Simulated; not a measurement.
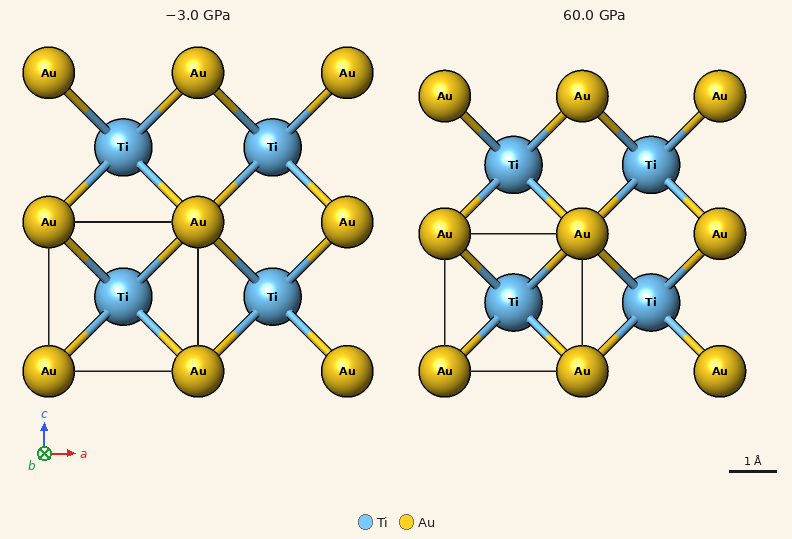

Solid TiAu (set up in Pm-3m), relaxed (cell and atoms) at several target pressures. The picture shows the first and the last member. Style: ball-and-stick. Shown: the cell of the calculation, repeated 2 × 1 × 2 with one cell outlined, along the b axis.

Computed with an electronic-structure code: DFT PBEsol, scalar-relativistic, plane waves, PAW. Set-up: plane-wave cutoff 420 eV; k-point mesh 14 × 14 × 14; occupations gaussian; smearing width 0.1 eV; no spin polarisation; cell and atoms relaxed; force threshold 0.008 eV/Å.

| pressure (GPa) | volume (Å³/atom) | a (Å) |
| --- | --- | --- |
| −3.0 | 16.993 | 3.239 |
| 0.0 | 16.659 | 3.218 |
| 3.0 | ? | ? |
| 8.0 | 15.926 | 3.170 |
| 15.0 | 15.407 | 3.135 |
| 30.0 | 14.531 | 3.075 |
| 60.0 | 13.311 | 2.986 |

Fill in the missing row.

Murnaghan's form V = V₀(1 + B′P/B₀)^(−1/B′), with V₀ = 16.659 Å³ from the row at zero pressure, fits the other rows with B₀ = 162 GPa and B′ = 4.14 (largest miss 0.012 Å³). At 3.0 GPa it gives 16.659 × (1 + 4.14 × 3.0/162)^(−1/4.14) = 16.364 Å³ per atom. The calculation gives 16.367 Å³/atom (a = 3.199 Å). The estimate is 0.003 Å³/atom too low. From the first member to the last: Ti–Ti 3.239 → 2.986 Å, Au–Ti 2.805 → 2.586 Å.

The whole series:

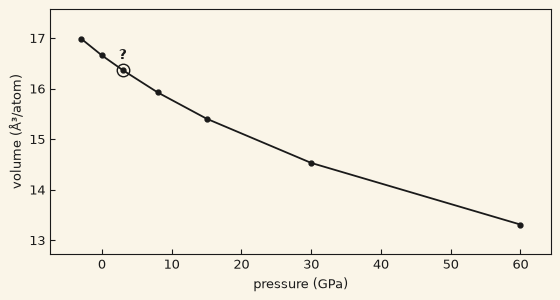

Time and hardware: 7 of the runs behind this (inputs of 2 atoms) took 19 to 21 s of wall time each (median 21 s), on one thread of Arm Neoverse V2 (where recorded). Among them: PBEsol cell relaxation, 21 s. Launch command of the longest: `dft run input.yaml --threads 1 --pin off --max-ram 1331MiB --backend cpu --events-out ev --progress --plain --runs-dir out`. Some hosts were shared, and the program was a development build.
